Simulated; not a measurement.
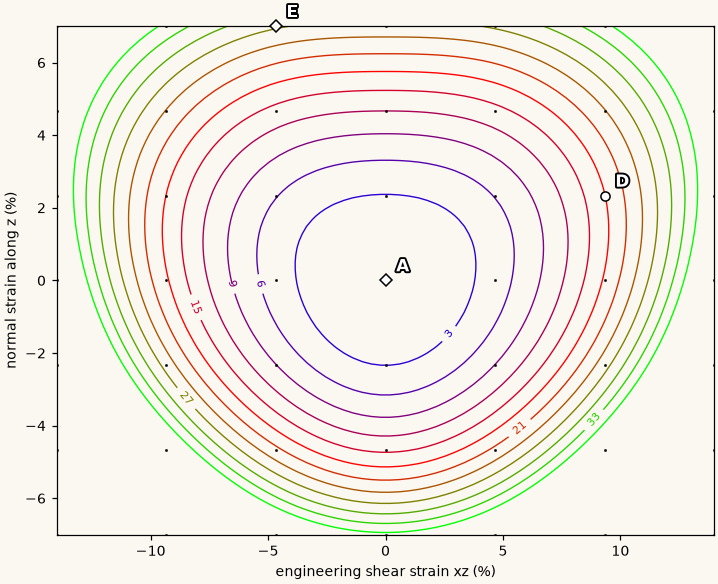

Al (Fm-3m, No. 225; 1 atom in the cell). 
- The energy is mapped over two homogeneous strains (x, y and z along the cube axes).
- First axis: engineering shear strain xz. Second axis: normal strain along z.
- Nothing is relaxed (symmetry fixes all fractional coordinates).
- Grid: 7 × 7 points; 28 points were computed and 21 follow by symmetry.
- Points are written as (first, second).
- All energies are given in meV/atom relative to the lowest grid point.
- Method: DFT PBE+D3(BJ), scalar-relativistic, plane waves, PAW. Settings: cutoff 420 eV, k-mesh 20×20×20, gaussian smearing 0.15 eV, no spin polarisation.

In the figure: contour lines labelled in meV/atom (none above 36), dots at the grid points, lettered points. Between grid points the surface is interpolated.

> Is D the lowest point of the computed grid?

No. D lies 18 meV/atom above the lowest grid point, which is at (0.0 %, 0.00 %).

> Which space group has the cell at each letter?

A: Fm-3m; D: C2/m; E: C2/m.

PAW datasets: the set soft_1.

Timing: the run behind this took 11 min on one thread of Arm Neoverse N1. Launch command: `dft run input.yaml --threads 1 --pin off --max-ram 2048MiB --backend cpu --events-out ev --progress --plain --runs-dir out`. The host was shared with other jobs. The program was a development build.
